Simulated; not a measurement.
# Calculations on Si$_{15}$N$_{16}$O$_{8}$

## 1. Relaxation

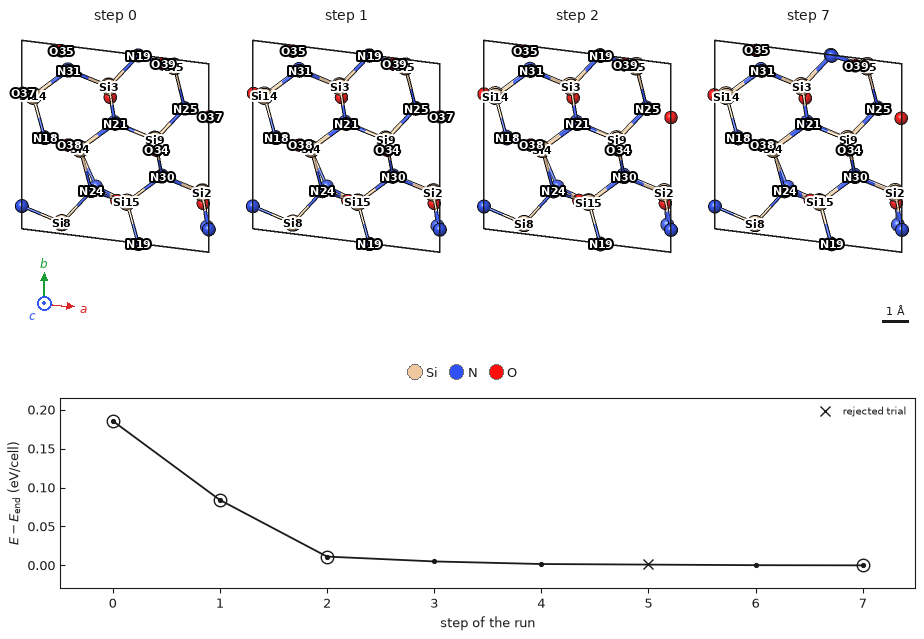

Frames of a relaxation of a defect cell of composition Si15N16O8 (cell charge −1), marked on the history of the run. A ball-and-stick model of the cell of the calculation, seen along the c axis.

Case: Si vacancy (site b), charge -1, atoms relaxed at the host's cell.

Level of theory: DFT PBE, scalar-relativistic, plane waves, PAW. Set-up: plane-wave cutoff 420 eV; k-point mesh 2 × 2 × 2; occupations gaussian; smearing width 0.01 eV; mesh shifted by (0.5, 0.5, 0.5); collinear spin; atoms relaxed in a fixed cell; force threshold 0.025 eV/Å; at most 45 steps.

Question: What happens along the run?

Answer: The largest move is that of an N atom, 0.14 Å roughly along [−1 1 −1]. By element the largest moves are N 0.14 Å, O 0.09 Å, Si 0.05 Å. The cell doesn't change. Some distances before and after: N–Si 1.721 → 1.686 Å, N–Si 1.734 → 1.708 Å, O–Si 1.622 → 1.602 Å, N–Si 1.750 → 1.771 Å. Bond angles that change, for instance: Si–O–Si 149.7° → 145.9°, N–Si–N 112.5° → 116.2°, N–Si–O 101.1° → 104.6°. Over 6 accepted moves (7 points after the start) the energy falls by 0.186 eV per cell of the calculation. Largest force component: 1.2 eV/Å at the start, 0.01 eV/Å at the end. The line search rejected the trial step at point 5 of the run, counted from 0. The run took 5.2 min on 4 threads of Arm Neoverse V1, with other jobs on the host, peak memory 1.6 GiB. From step 0 to 1: an N atom moves most (0.04 Å), energy −0.102 eV per cell of the calculation. From step 1 to 2: an N atom moves most (0.09 Å), energy −72.8 meV per cell of the calculation. From step 2 to 7: an O atom moves most (0.05 Å), energy −11.2 meV per cell of the calculation.

Limits of the set-up: the periodic images lie only 7.4 Å apart, so the values are limited by the cell's size; the cell is charged, on a uniform background, and energies carry no finite-size correction.

## 2. Relaxation

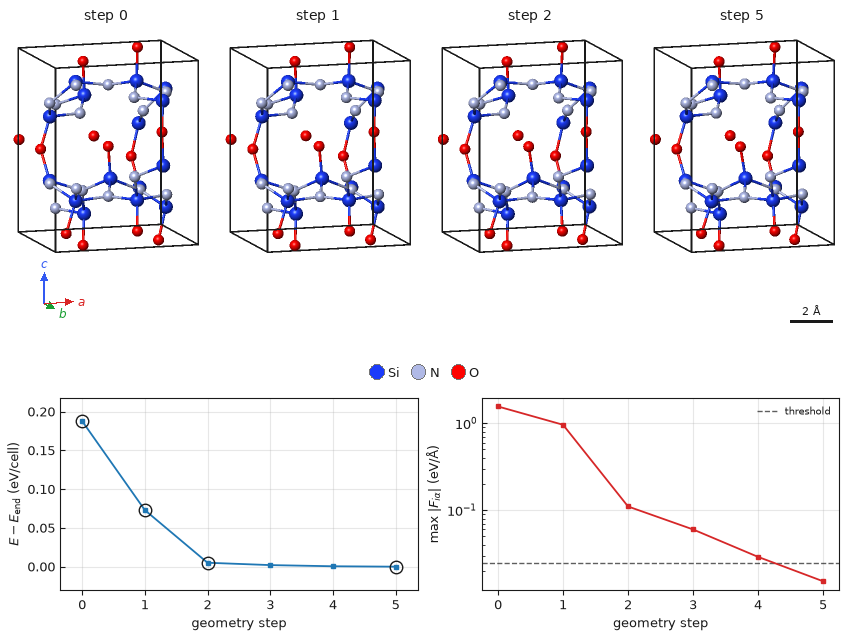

Frames of a relaxation of a defect cell of composition Si15N16O8 (cell charge −2), marked on the history of the run. Style: ball-and-stick. Shown: the cell of the calculation (origin shifted), from a free direction.

Case: Si vacancy (site b), charge -2, atoms relaxed at the host's cell.

These are results of an electronic-structure code, DFT PBE, scalar-relativistic, plane waves, PAW, not measurements. Settings: plane-wave cutoff 420 eV; k-point mesh 2 × 2 × 2; occupations gaussian; smearing width 0.01 eV; mesh shifted by (0.5, 0.5, 0.5); collinear spin; atoms relaxed in a fixed cell; force threshold 0.025 eV/Å; at most 45 steps.

**What happens along the run?**

Over 5 geometry steps the energy falls by 0.188 eV per cell of the calculation. Largest force component: 1.6 eV/Å at the start, 0.015 eV/Å at the end. An O atom moves most: 0.20 Å along −a. Largest moves by element: O 0.20 Å, N 0.07 Å, Si 0.06 Å. The cell stays as it was. Among the contacts that change: O–Si 1.602 → 1.572 Å, N–Si 1.708 → 1.686 Å, N–Si 1.761 → 1.784 Å, O–Si 1.658 → 1.675 Å. Bond angles that change, for instance: N–Si–O 104.6° → 109.3°, N–Si–O 113.5° → 109.4°, Si–O–Si 145.9° → 141.9°. From step 0 to 1: an O atom moves most (0.07 Å), energy −0.115 eV per cell of the calculation. From step 1 to 2: an O atom moves most (0.12 Å), energy −67.9 meV per cell of the calculation. From step 2 to 5: an O atom moves most (0.03 Å), energy −5.1 meV per cell of the calculation.

```csv
step,"E − E(0), meV/atom","largest force component, eV/Å"
0,0.00,1.5609
1,-2.95,0.9614
2,-4.69,0.1104
3,-4.77,0.0601
4,-4.80,0.0290
5,-4.82,0.0152
```

Limits of the set-up: the periodic images lie only 7.4 Å apart, so the values are limited by the cell's size; the cell is charged, on a uniform background, and energies carry no finite-size correction.

## 3. Defect

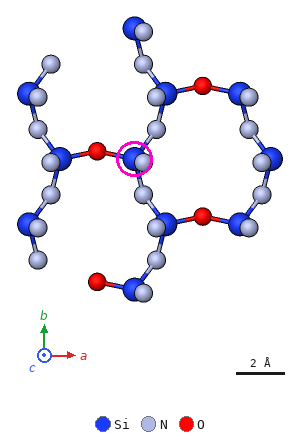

Perfect Si$_{2}$N$_{2}$O. A ball-and-stick model of the atoms within 6.0 Å of one point, in a slice 4.2 Å thick across the line of sight, seen along the c axis.

Method: DFT PBE, scalar-relativistic, plane waves, PAW. Settings: plane-wave cutoff 420 eV; k-point mesh 2 × 2 × 2; occupations gaussian; smearing width 0.01 eV; mesh shifted by (0.5, 0.5, 0.5); collinear spin. The cell is small and the k-mesh coarse, so the numbers are rough. A uniform background neutralises the charged cell. The axes drawn are those of the host's conventional cell.

A silicon atom is taken out (a vacancy) at the ringed place, in charge state −3. The supercell has 40 sites, and the atoms are relaxed at the host's cell.

### How do the neighbours respond?

Around the empty Si site the host had 1 O at 1.64 Å, 3 N at 1.73 to 1.74 Å; after relaxation the nearest atoms are 1 O at 1.88 Å, 3 N at 1.92 to 1.96 Å. Of the host's atoms, a nitrogen atom moves furthest from its site, by 0.40 Å. The cell's net moment is 1.00 μB.

The relaxed defect, seen from the same direction:

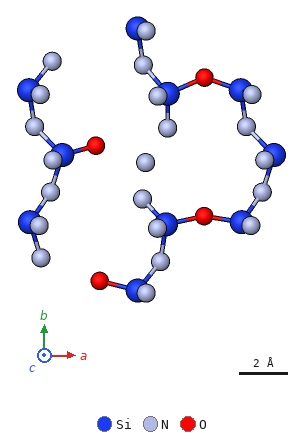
